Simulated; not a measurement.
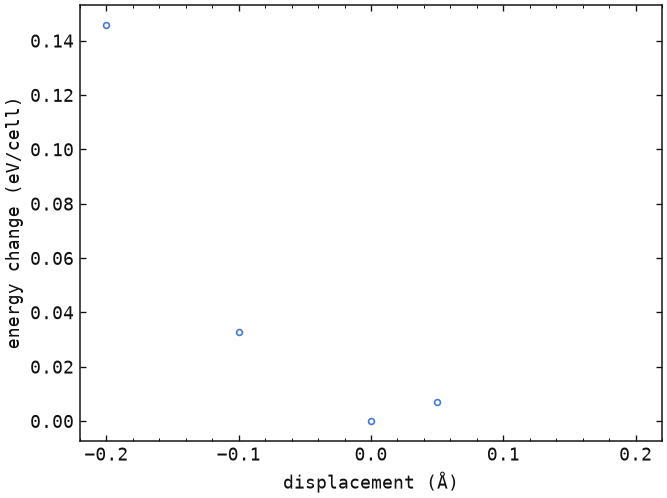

Plotted: energy change against displacement for CdHgTe₂, space group R3m (No. 160).

The given structure:
```
CELL_PARAMETERS angstrom
2.29951 1.32762 7.49501
-2.29951 1.32762 7.49501
0.00000 -2.65524 7.49501
ATOMIC_POSITIONS crystal
Cd 0.99974 0.99974 0.99974
Hg 0.49996 0.49996 0.49996
Te 0.12489 0.12489 0.12489
Te 0.62541 0.62541 0.62541
```

Calculation: one atom of a crystal moved along a line, all else fixed, by plane-wave density functional theory with PAW datasets, free energies less that of the undisturbed cell; scalar-relativistic. Level: PBEsol, no spin polarisation.

wave cutoff 420 eV; k mesh 12×12×12; occupations Gaussian; smearing width 0.15 eV; k shift (0, 0, 0) (mesh steps); start relaxed; moved atom 4; direction (0, 0, 1) (Cartesian unit vector).

The points at displacement 0.15 Å and 0.20 Å are left out of the plot. What values does the calculation give there?

```
displacement (Å)  energy change (eV/cell)
            0.15                   0.0569
            0.20                   0.0963
```

Time and hardware: 6 of the runs behind this (PBEsol single point; inputs of 4 atoms) took 24 to 26 s of wall time each (median 25 s), on one thread of AMD EPYC 9R45 (Zen 5). The hosts were shared, so the times are rough. The program was a development build.
